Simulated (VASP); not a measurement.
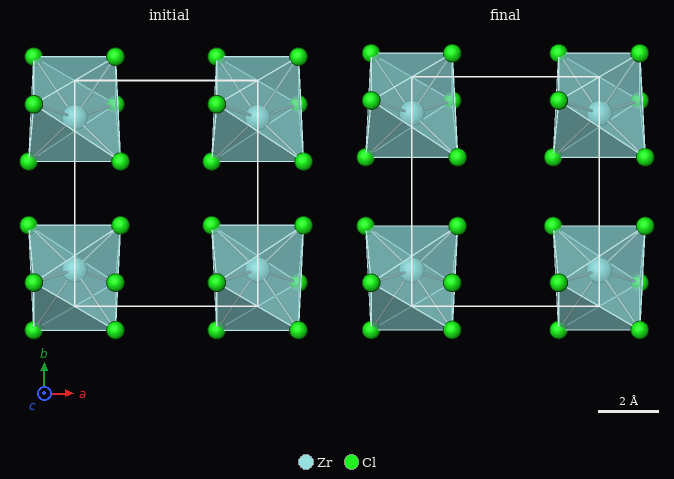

The structure of a crystal of ZrCl$_{4}$ (set up in P2/c) before (left) and after (right) a relaxation, at one scale.

A polyhedral model of the cell of the calculation, seen along the c axis.

The run lets cell and atoms move.

Method: Kohn-Sham DFT of a periodic cell, PBEsol, VASP PAW PBE potentials, recommended in VASP.

Input file:
```
SYSTEM = ZrCl4
PREC = Accurate ; ENCUT = 600
EDIFF = 1E-7 ; ISMEAR = 0
SIGMA = 0.02 ; LREAL = .FALSE.
LASPH = .TRUE. ; NELM = 80
ALGO = Normal ; ISIF = 3
LWAVE = .FALSE. ; LCHARG = .FALSE.
GGA = PS ; IBRION = 2
NSW = 90 ; EDIFFG = -0.005
```

Run as
```bash
cat potpaw_PBE.64/Zr_sv/POTCAR potpaw_PBE.64/Cl/POTCAR > POTCAR
mpirun -np 1 vasp_std > vasp.out
```

Describe what moved and what it gained.

The run was cut off at its time limit before it had confirmed the relaxation, so the last structure need not be the relaxed one. The largest moves relative to the cell, 0.076 Å, are those of Cl atoms. By element the largest moves are Cl 0.076 Å, Zr 0.039 Å. The drawn cell changes as follows: a 6.481 → 6.619 Å (+2.1 %), b 7.585 → 7.705 Å (+1.6 %), c 6.261 → 6.210 Å (−0.8 %), β 108.5° → 107.9°; the volume changes by +3.3 %. Among the contacts that change: Cl–Zr 2.685 → 2.653 Å, Cl–Zr 2.502 → 2.487 Å, Cl–Zr 2.325 → 2.317 Å. The space group stays P2/c (No. 13). Over 37 geometry steps the energy falls by 2.5 meV per atom. Largest force component: 0.18 eV/Å at the start, 0.0056 eV/Å at the end. The pressure goes from −0.87 to −0.01 GPa.

The PBEsol cell relaxation behind this (10 atoms in its input) was stopped at its time limit after 3.3 h of wall time on one MPI rank of Intel Xeon Platinum 8488C (Sapphire Rapids). The host was shared, so the time is rough.
